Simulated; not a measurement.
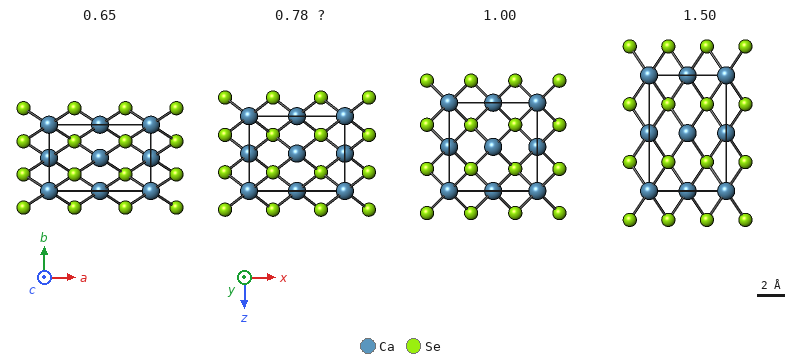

Energy scan for solid CaSe (F-43m), in which the ratio of the cell's length along z to its lengths across, counted as 1 for the reference, is changed at fixed volume (a tetragonal or Bain path), with the atoms kept at their fractional coordinates. x, y and z are the Cartesian axes of the input. A ball-and-stick model of the conventional cell (4 times the calculation's cell), seen along the c axis. Lengths and directions refer to the drawn axes.

These are results of DFT PBEsol, scalar-relativistic, plane waves, PAW, not measurements. Settings: plane-wave cutoff 420 eV; k-point mesh 8 × 8 × 8; occupations gaussian; smearing width 0.05 eV; no spin polarisation. Energies (free energies at the smearing named) are counted from the cell as listed in its source, which wasn't relaxed.

```
axial ratio over its reference value  ΔE (meV/atom)
                               0.650           49.1
                               0.707           26.7
                               0.780              ?
                               0.850            7.0
                               0.920            2.4
                               0.960            0.7
                               1.000            0.0
                               1.050            1.4
                               1.100            6.1
                               1.200           29.6
                               1.300           77.2
                               1.414          166.1
                               1.500          259.1
```

**Estimate the missing energy from the other rows, and compare with the calculation.**

A straight line between the two neighbours gives 16.6 meV/atom. A cubic through the four nearest rows (0.650, 0.707, 0.850, 0.920) gives, with Lagrange weights, (−0.2324)(49.1) + (0.7338)(26.7) + (0.6636)(7.0) + (−0.1650)(2.4) = 12.4 meV/atom. The calculation gives 13.6 meV/atom, so the cubic is 1.2 meV/atom too low and the straight line 3.0 meV/atom too high, as the curve bends upwards here.

The whole profile:

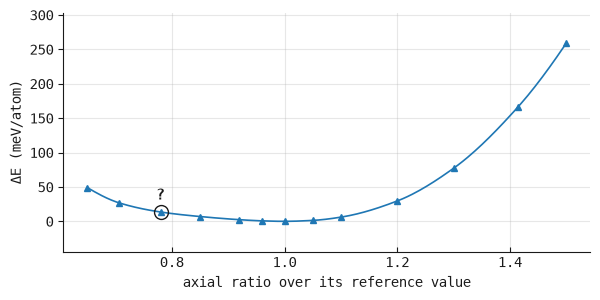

Cost: 13 of the runs behind this (PBEsol single point; inputs of 2 atoms) took 3.2 to 8.8 s of wall time each (median 6.4 s), on one thread (processor not recorded). The program was a development build.
